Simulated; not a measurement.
## Nudged elastic band, with input and output: ScAl₁₄N₁₆ (part 1 of 4)

ScAl₁₄N₁₆ (defect cell, 31 atoms in the cell), computed with DFT PBE, scalar-relativistic, plane waves, PAW, spin-polarised.

The structure derives from a Materials Project entry. It belongs to a series of runs on one base structure; here: climbing-image band for the jump of Sc by 2.97 A. Figures and captions count atoms from 1; the log counts them from 0 in places.

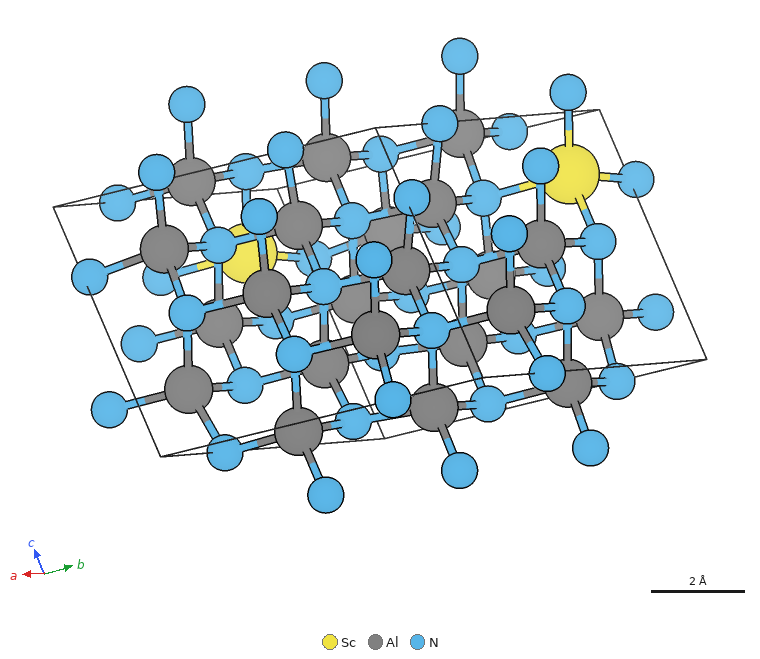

The starting structure (ball-and-stick view of the cell of the calculation, seen at an oblique angle; bonded neighbours outside the cell are drawn too).

Input file:
```yaml
crystal:
  lattice:
    - [-4.4031742015, -4.4031742015, 4.4031742015]
    - [4.4031742015, -4.4031742015, -4.4031742015]
    - [4.4031742015, 4.4031742015, 4.4031742015]
  atoms:
    - { symbol: Sc, position: [0.2484793663, 0.0, 0.7600930682] }
    - { symbol: Al, position: [0.4967841998, 0.7407264546, 0.7425735207] }
    - { symbol: Al, position: [0.255430303, 0.7472238447, 0.0036112721] }
    - { symbol: Al, position: [0.0016066138, 0.7518971726, 0.250501951] }
    - { symbol: Al, position: [0.7532606764, 0.0, 0.2526376601] }
    - { symbol: Al, position: [0.5006393531, 0.0, 0.4986947995] }
    - { symbol: Al, position: [-0.0045477272, 0.2584550844, 0.7497350094] }
    - { symbol: Al, position: [0.7495468581, 0.503043269, 0.7488747356] }
    - { symbol: Al, position: [0.5037104937, 0.5043424519, 0.0018626751] }
    - { symbol: Al, position: [0.2465035891, 0.496956731, 0.2458314666] }
    - { symbol: Al, position: [-0.0006319583, 0.4956575481, 0.4975202231] }
    - { symbol: Al, position: [0.7369971885, 0.7415449156, 0.491279925] }
    - { symbol: Al, position: [0.7560577451, 0.2592735454, 0.001847066] }
    - { symbol: Al, position: [0.5082064583, 0.2527761553, 0.2563874273] }
    - { symbol: Al, position: [0.2497094412, 0.2481028274, 0.4986047784] }
    - { symbol: "N", position: [0.2487566285, 0.7287458615, 0.7495594553] }
    - { symbol: "N", position: [0.0032914008, 0.7232312384, -0.0002035865], spin: -0.33 }
    - { symbol: "N", position: [0.502030733, 0.4987883298, 0.7510542394] }
    - { symbol: "N", position: [0.2516423327, 0.4958991817, -2.37317e-05] }
    - { symbol: "N", position: [0.0032424033, 0.5012116702, 0.2522659096] }
    - { symbol: "N", position: [0.7520636292, 0.7519487331, 0.2493722967] }
    - { symbol: "N", position: [0.4938033871, 0.7473614111, 0.4960053608] }
    - { symbol: "N", position: [-0.0278661475, 0.0, 0.7182111504], spin: 0.44 }
    - { symbol: "N", position: [0.7464419761, 0.2526385889, 0.7486439497] }
    - { symbol: "N", position: [0.5200107671, 0.2712541385, 0.0208135939] }
    - { symbol: "N", position: [0.2800601624, 0.2767687616, 0.276565175], spin: -0.33 }
    - { symbol: "N", position: [0.0001148961, 0.2480512669, 0.4974235636] }
    - { symbol: "N", position: [0.7557431511, 0.5041008183, 0.5040770867] }
    - { symbol: "N", position: [0.7145598332, 0.0, -0.0042819703], spin: 0.52 }
    - { symbol: "N", position: [0.5030936496, 0.0, 0.2503281296] }
    - { symbol: "N", position: [0.2512585963, 0.0, 0.4901337995] }
basis:
  ecutwfc: 420
  xc_grid: 2
kpoints:
  mp_grid: { grid: [2, 2, 2], shift: [0.5, 0.5, 0.5] }
hamiltonian:
  xc: pbe
scf:
  occupations: { method: gaussian, width: 0.02 }
output:
  forces: true
magnetization:
  spin_polarized: true
neb:
  images: 3
  f_tol: 0.05
  max_iterations: 70
  order_check: false
  final_atoms:
    - { symbol: Sc, position: [0.0086979801, 0.0, 0.9969937126] }
    - { symbol: Al, position: [0.5012694849, 0.7512759961, 0.7496624129] }
    - { symbol: Al, position: [0.2515292473, 0.7468522828, 0.0064001107] }
    - { symbol: Al, position: [-0.0062500417, 0.7430740562, 0.2488871539] }
    - { symbol: Al, position: [0.7472144055, 0.0, 0.2496267684] }
    - { symbol: Al, position: [0.5014508861, 0.0, 0.5034295797] }
    - { symbol: Al, position: [0.000229178, 0.2548609764, 0.7447441375] }
    - { symbol: Al, position: [0.7476029309, 0.4952415583, 0.749239625] }
    - { symbol: Al, position: [0.495847891, 0.5001974259, -0.0032865138] }
    - { symbol: Al, position: [0.2523613726, 0.5047584417, 0.2539980667] }
    - { symbol: Al, position: [-0.0043495349, 0.4998025741, 0.4965160603] }
    - { symbol: Al, position: [0.7453682016, 0.7451390236, 0.4898831612] }
    - { symbol: Al, position: [0.7499934888, 0.2487240039, -0.0016135832] }
    - { symbol: Al, position: [0.5046769644, 0.2531477172, 0.2595478279] }
    - { symbol: Al, position: [0.2506759021, 0.2569259438, 0.5058130976] }
    - { symbol: "N", position: [0.2481729474, 0.7188666969, 0.7516845144] }
    - { symbol: "N", position: [-0.0016221982, 0.7292273405, -0.0009638976] }
    - { symbol: "N", position: [0.5014864997, 0.5011918559, 0.7524004665] }
    - { symbol: "N", position: [0.2492368333, 0.4961088344, 0.000926291] }
    - { symbol: "N", position: [0.0002946438, 0.4988081441, 0.2512086106] }
    - { symbol: "N", position: [0.7456541533, 0.7481992968, 0.2438561493] }
    - { symbol: "N", position: [0.5005617345, 0.7523391886, 0.5014335658] }
    - { symbol: "N", position: [-0.0201149872, 0.0, 0.7247562924] }
    - { symbol: "N", position: [0.7482225459, 0.2476608114, 0.7490943772] }
    - { symbol: "N", position: [0.5293062505, 0.2811333031, 0.0328178175] }
    - { symbol: "N", position: [0.2691504612, 0.2707726595, 0.2698087619] }
    - { symbol: "N", position: [-0.0025451435, 0.2518007032, 0.4956568525] }
    - { symbol: "N", position: [0.7531279989, 0.5038911656, 0.5048174567] }
    - { symbol: "N", position: [0.7379359572, 0.0, -0.0001459299] }
    - { symbol: "N", position: [0.4986317273, 0.0, 0.252268269] }
    - { symbol: "N", position: [0.2461822192, 0.0, 0.4705387854] }
```

Command:
```bash
dft run input.yaml --threads 4 --pin off --max-ram 8192MiB --backend cpu --events-out ev --progress --plain --runs-dir out
```

What the program printed:
```
Warning: neb: disabling space-group detection — the band's intermediate images generally break the endpoint symmetry, so no spatial operation reduces the k-mesh or symmetrises the density, except that a semilocal band can use its path's symmetry ahead of convergence; time reversal is kept, so that k and −k are solved as one point where they differ and the mesh holds both, and exact exchange and, on two spinor components, a DFT+U term hold to it where the run has them: on two components no moment then forms, and a state that bears one, which a typed moment (crystal.atoms[].spin; refused beside efield: under a hybrid functional) reaches, can lie lower, under hf by electronvolts; crystal.symmetry.detect: false (a key that needs symmetry detection or time reversal refuses this as the deck is read) with time_reversal: false beside it drops time reversal too
Engine: dft, aarch64-unknown-linux-gnu
Pseudopotentials: kind: paw
Pseudopotential: Sc, paw, valence charge 11, recommended cutoff 420 eV (normal), Sc.paw
Pseudopotential: Al, paw, valence charge 3, recommended cutoff 420 eV (normal), Al.paw
Pseudopotential: N, paw, valence charge 5, recommended cutoff 420 eV (normal), N.paw
Functional definition: PBE
  parameter kappa = 0.804
  parameter beta = 0.06672455060314922
  exchange = pbe_x(kappa = kappa, mu = beta*pi^2/3)
  correlation = pbe_c(beta = beta)
parallel-image band execution: 3 concurrent image workers
NEB image 0
Crystal: 31 atoms, lattice volume = 341.474 Å³
Basis set: ecut = 420 eV, 6699 PW (Γ), exchange–correlation on 108×108×108 points (8 copies of the dense FFT grid, shifted against one another)
Bands: 99, of which v1, the nominal top of the filled ones, is band 67 counted from 1 (66 counted from 0)
Symmetry: 1 space group operations
k-points: 4 of 8 (time reversal used)
Non-local potential: Sc, projectors of the file, l = 0: 3, l = 1: 2, l = 2: 3, l = 3: 1
Non-local potential: Al, projectors of the file, l = 0: 2, l = 1: 2, l = 2: 1
Non-local potential: N, projectors of the file, l = 0: 2, l = 1: 2, l = 2: 1
PAW form: soft (Blöchl's): semilocal exchange-correlation on the pseudo side does not see the compensation charge
PAW one-centre angular grid: Sc, 590 points (default); XC on 64 Gauss nodes
PAW one-centre angular grid: Al, 110 points (default); XC on 64 Gauss nodes
PAW one-centre angular grid: N, 110 points (default); XC on 64 Gauss nodes
Initial density: superposition of atomic densities (chi_scale 0.1, normalization cell, long waves kept (reshape's long-wave potential 0.12 eV rms))
Starting moments: Σ|m| = 1.62 μB on 4 of 31 sites
Initial wavefunctions: pseudopotential atomic-orbital guess
Functional: x = pbe(κ = 0.804, μ = 0.2195149727645171), c = pbe(β = 0.06672455060314922)
SCF iter   1: F=—  HF=-15860.204206 eV  |F-HF|=—  |Δ(HF+E_count)|=         —  Δρ=6.90e-2 (↑6.56e-2 ↓6.90e-2)  dr2=7.69e1  dr2_m=5.88e-1  M=-0.894 μB ∫|m|=2.209 μB  β_m=0.30  ethr=3.10e-3  ⟨swp⟩=6.0  Hψ=3350  notcnv=0  defer=90
preconditioner: auto → Resta (q_TF=auto, 2.332 Å⁻¹)  ε∞=4.0  [insulator: Δε(μ)=0.028 eV  Ē_g=12.966 eV  σ=0.020 eV  W_gap=0.67  n_scr=78 (ndim 8)  ℏωp=22.5 eV  f_vac=0.000  D(μ)=11.57/eV (n_scr^D=86)  ε∞_Penn≈4.0]
spin=Collinear: Resta preconditioning applied to the charge; magnetization (m = ρ↑ − ρ↓) channel mixes plain (no charge-response kernel on spin).
SCF iter   2: F=—  HF=-15844.179187 eV  |F-HF|=—  |Δ(HF+E_count)|=    1.60e1  Δρ=3.98e-2 (↑3.58e-2 ↓3.98e-2)  dr2=2.43e1  dr2_m=3.02e-1  M=-1.000 μB ∫|m|=2.113 μB  β_m=0.30  ethr=3.10e-3  ⟨swp⟩=3.0  Hψ=1514  notcnv=0  defer=208
SCF iter   3: F=—  HF=-15840.720443 eV  |F-HF|=—  |Δ(HF+E_count)|=    3.46e0  Δρ=3.04e-2 (↑3.04e-2 ↓2.91e-2)  dr2=1.66e1  dr2_m=1.13e-1  M=-1.000 μB ∫|m|=1.413 μB  β_m=0.30  ethr=3.10e-3  ⟨swp⟩=3.0  Hψ=1216  notcnv=0  defer=208
SCF iter   4: F=—  HF=-15838.801565 eV  |F-HF|=—  |Δ(HF+E_count)|=    1.92e0  Δρ=1.80e-2 (↑1.76e-2 ↓1.80e-2)  dr2=3.23e0  dr2_m=2.02e-1  M=-1.000 μB ∫|m|=2.418 μB  β_m=0.30  ethr=3.10e-3  ⟨swp⟩=2.8  Hψ=1250  notcnv=0  defer=218
SCF iter   5: F=—  HF=-15838.696229 eV  |F-HF|=—  |Δ(HF+E_count)|=   1.05e-1  Δρ=1.54e-2 (↑1.54e-2 ↓1.21e-2)  dr2=2.58e0  dr2_m=4.28e-2  M=-0.979 μB ∫|m|=1.880 μB  β_m=0.30  ethr=2.43e-3  ⟨swp⟩=2.2  Hψ=993  notcnv=0  defer=220
SCF iter   6: F=—  HF=-15838.601592 eV  |F-HF|=—  |Δ(HF+E_count)|=   9.46e-2  Δρ=8.39e-3 (↑8.39e-3 ↓4.83e-3)  dr2=5.57e-1  dr2_m=5.71e-2  M=-0.992 μB ∫|m|=2.155 μB  β_m=0.30  ethr=1.94e-3  ⟨swp⟩=2.0  Hψ=905  notcnv=0  defer=222
SCF iter   7: F=—  HF=-15838.650762 eV  |F-HF|=—  |Δ(HF+E_count)|=   4.92e-2  Δρ=8.33e-3 (↑6.62e-3 ↓8.33e-3)  dr2=4.87e-1  dr2_m=1.09e-1  M=-1.000 μB ∫|m|=2.544 μB  β_m=0.30  ethr=4.19e-4  ⟨swp⟩=2.0  Hψ=988  notcnv=0  defer=222
SCF iter   8: F=—  HF=-15838.666208 eV  |F-HF|=—  |Δ(HF+E_count)|=   1.54e-2  Δρ=6.24e-3 (↑4.01e-3 ↓6.24e-3)  dr2=4.44e-2  dr2_m=7.94e-2  M=-1.000 μB ∫|m|=2.561 μB  β_m=0.30  ethr=3.67e-4  ⟨swp⟩=2.0  Hψ=761  notcnv=0  defer=221
SCF iter   9: F=—  HF=-15838.698014 eV  |F-HF|=—  |Δ(HF+E_count)|=   3.18e-2  Δρ=5.03e-3 (↑5.03e-3 ↓4.29e-3)  dr2=3.21e-2  dr2_m=6.36e-2  M=-1.000 μB ∫|m|=2.606 μB  β_m=1.00  ethr=3.34e-5  ⟨swp⟩=2.0  Hψ=1129  notcnv=0  defer=221
SCF iter  10: F=—  HF=-15838.762164 eV  |F-HF|=—  |Δ(HF+E_count)|=   6.42e-2  Δρ=3.32e-3 (↑3.32e-3 ↓3.27e-3)  dr2=3.53e-2  dr2_m=2.98e-2  M=-1.000 μB ∫|m|=2.821 μB  β_m=0.30  ethr=2.41e-5  ⟨swp⟩=2.8  Hψ=1106  notcnv=0  defer=221
SCF iter  11: F=—  HF=-15838.777056 eV  |F-HF|=—  |Δ(HF+E_count)|=   1.49e-2  Δρ=2.89e-3 (↑2.89e-3 ↓2.84e-3)  dr2=2.50e-2  dr2_m=2.29e-2  M=-1.000 μB ∫|m|=2.850 μB  β_m=0.30  ethr=2.41e-5  ⟨swp⟩=2.1  Hψ=824  notcnv=0  defer=220
SCF iter  12: F=—  HF=-15838.784439 eV  |F-HF|=—  |Δ(HF+E_count)|=   7.38e-3  Δρ=2.22e-3 (↑1.62e-3 ↓2.22e-3)  dr2=6.67e-3  dr2_m=1.08e-2  M=-1.000 μB ∫|m|=2.866 μB  β_m=1.00  ethr=1.88e-5  ⟨swp⟩=2.1  Hψ=952  notcnv=0  defer=220
SCF iter  13: F=—  HF=-15838.795285 eV  |F-HF|=—  |Δ(HF+E_count)|=   1.08e-2  Δρ=1.20e-3 (↑1.20e-3 ↓1.12e-3)  dr2=2.00e-3  dr2_m=3.81e-3  M=-1.000 μB ∫|m|=2.907 μB  β_m=0.30  ethr=5.02e-6  ⟨swp⟩=2.0  Hψ=1089  notcnv=0  defer=220
SCF iter  14: F=—  HF=-15838.799973 eV  |F-HF|=—  |Δ(HF+E_count)|=   4.69e-3  Δρ=1.79e-3 (↑1.79e-3 ↓9.86e-4)  dr2=6.95e-3  dr2_m=5.78e-3  M=-1.000 μB ∫|m|=2.919 μB  β_m=0.30  ethr=1.50e-6  ⟨swp⟩=2.0  Hψ=1009  notcnv=0  defer=220
SCF iter  15: F=—  HF=-15838.802883 eV  |F-HF|=—  |Δ(HF+E_count)|=   2.91e-3  Δρ=1.16e-3 (↑1.16e-3 ↓8.73e-4)  dr2=7.25e-4  dr2_m=3.19e-3  M=-1.000 μB ∫|m|=2.924 μB  β_m=0.30  ethr=1.50e-6  ⟨swp⟩=2.0  Hψ=1034  notcnv=0  defer=220
Mixer restart at iter 15: flushing history
spin-set hold released at iteration 15 (site moments' squared step at or under half its running peak, from the soft ceiling on): the magnetisation degrees of freedom join the quasi-Newton model from the next iteration; the mixer history was flushed
SCF iter  16: F=—  HF=-15838.804898 eV  |F-HF|=—  |Δ(HF+E_count)|=   2.01e-3  Δρ=1.02e-3 (↑1.02e-3 ↓8.24e-4)  dr2=5.61e-4  dr2_m=2.63e-3  M=-1.000 μB ∫|m|=2.932 μB  β_m=0.50  ethr=5.45e-7  ⟨swp⟩=2.0  Hψ=956  notcnv=0  defer=220
SCF iter  17: F=—  HF=-15838.809088 eV  |F-HF|=—  |Δ(HF+E_count)|=   4.19e-3  Δρ=7.23e-4 (↑7.23e-4 ↓3.72e-4)  dr2=1.35e-3  dr2_m=8.60e-4  M=-1.000 μB ∫|m|=2.948 μB  β_m=0.77  ethr=4.22e-7  ⟨swp⟩=3.0  Hψ=1149  notcnv=0  defer=220
SCF iter  18: F=—  HF=-15838.810061 eV  |F-HF|=—  |Δ(HF+E_count)|=   9.74e-4  Δρ=5.19e-4 (↑5.19e-4 ↓2.08e-4)  dr2=2.10e-3  dr2_m=1.32e-4  M=-1.000 μB ∫|m|=2.964 μB  β_m=0.65  ethr=4.22e-7  ⟨swp⟩=2.5  Hψ=1320  notcnv=0  defer=220
SCF iter  19: F=—  HF=-15838.809976 eV  |F-HF|=—  |Δ(HF+E_count)|=   8.49e-5  Δρ=2.24e-4 (↑2.24e-4 ↓5.76e-5)  dr2=4.65e-4  dr2_m=3.30e-5  M=-1.000 μB ∫|m|=2.960 μB  β_m=0.58  ethr=4.22e-7  ⟨swp⟩=2.5  Hψ=1102  notcnv=0  defer=220
SCF iter  20: F=—  HF=-15838.809938 eV  |F-HF|=—  |Δ(HF+E_count)|=   3.86e-5  Δρ=7.41e-5 (↑7.41e-5 ↓2.83e-5)  dr2=4.86e-5  dr2_m=5.02e-6  M=-1.000 μB ∫|m|=2.960 μB  β_m=0.78  ethr=3.50e-7  ⟨swp⟩=1.5  Hψ=580  notcnv=0  defer=220
SCF iter  21: F=—  HF=-15838.809831 eV  |F-HF|=—  |Δ(HF+E_count)|=   1.07e-4  Δρ=2.19e-5 (↑2.19e-5 ↓1.63e-5)  dr2=4.89e-6  dr2_m=3.57e-7  M=-1.000 μB ∫|m|=2.959 μB  β_m=0.67  ethr=3.65e-8  ⟨swp⟩=2.2  Hψ=959  notcnv=0  defer=220
SCF iter  22: F=—  HF=-15838.809831 eV  |F-HF|=—  |Δ(HF+E_count)|=   1.29e-7  Δρ=3.82e-6 (↑3.82e-6 ↓3.48e-6)  dr2=1.20e-7  dr2_m=2.01e-8  M=-1.000 μB ∫|m|=2.959 μB  β_m=0.80  ethr=3.68e-9  ⟨swp⟩=2.0  Hψ=979  notcnv=0  defer=220
SCF iter  23: F=-15838.809831 eV  HF=-15838.809831 eV  |F-HF|=1.30e-9  |Δ(HF+E_count)|=   1.36e-7  Δρ=1.31e-6 (↑1.31e-6 ↓1.15e-6)  dr2=1.83e-8  dr2_m=9.31e-10  M=-1.000 μB ∫|m|=2.959 μB  ethr=7.52e-11  ⟨swp⟩=4.0  Hψ=2034  notcnv=0
SCF 1 converged in 23 iterations: F = -15838.809831 eV  dr2 = 1.83e-8
  greatest PAW one-centre occupation: 0.998 electrons in one spin orbital (limit 2), on the Sc atom at site 0 (counted from 0), in its partial waves of l = 0
NSCF: frozen V_eff on 4 k-points
NEB image 4
```

Run time: a run of the PBE path search behind this (31 atoms in its input) took 20 min on 4 threads of Arm Neoverse N1, with a peak memory of 2.2 GiB. The host was shared, and the program was a development build.
